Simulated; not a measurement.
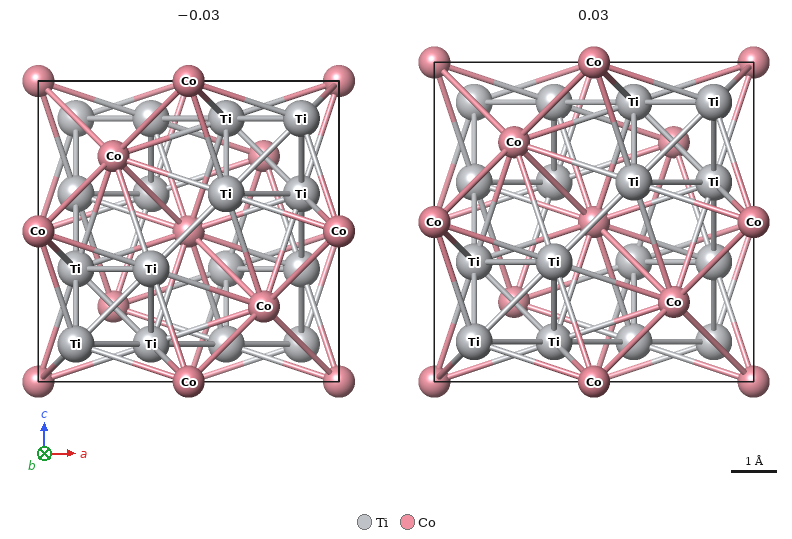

Crystalline Ti2Co (set up in Fd-3m), under equal strain along all axes (cell held, atoms fixed by symmetry), with energies (extrapolated to zero smearing) counted from the relaxed crystal, which is the row at zero. The picture shows the first and the last member. The picture is a ball-and-stick view of the conventional cell (4 times the calculation's cell), seen along the b axis. Lengths and directions refer to the drawn axes.

Computed with an electronic-structure code: DFT PBEsol, scalar-relativistic, plane waves, PAW. (plane-wave cutoff 420 eV; k-point mesh 10 × 10 × 10; occupations gaussian; smearing width 0.1 eV; collinear spin)

```csv
strain,energy (meV/atom),a (Å)
−0.03,44.90,6.770
−0.02,19.06,6.839
−0.01,?,?
0.0,0.00,6.979
0.01,4.52,7.049
0.02,17.35,7.119
0.03,37.81,7.188
```

**Fill in the missing row.**

A parabola through three neighbouring rows (−0.03, −0.02, 0.0) gives, with Lagrange weights, (−0.3333)(44.90) + (1.0000)(19.06) + (0.3333)(0.00) = 4.09 meV/atom. The calculation gives 4.51 meV/atom (a = 6.909 Å). The estimate is 0.42 meV/atom too low. From the first member to the last: Co–Co 2.931 → 3.113 Å, Co–Ti 2.807 → 2.980 Å, Ti–Ti 2.393 → 2.541 Å.

The whole series:

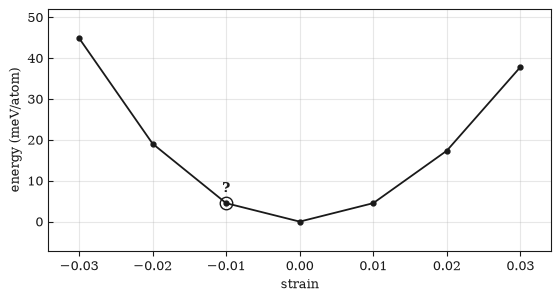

The cells carry a magnetic moment (1.4 to 2.6 μB per cell, summed over the sites, first to last member); only the order that this cell allows was tried.

Run times: 7 of the runs behind this (PBEsol single point; inputs of 6 atoms) took 27 to 52 s of wall time each (median 44 s), on one thread of Intel Xeon 6975P-C (Granite Rapids) or Intel Xeon at 2.7 GHz. Launch command: `dft run input.yaml --threads 1 --pin off --max-ram 2560MiB --backend cpu --events-out ev --progress --plain --runs-dir out`. The hosts were shared, and the program was a development build.
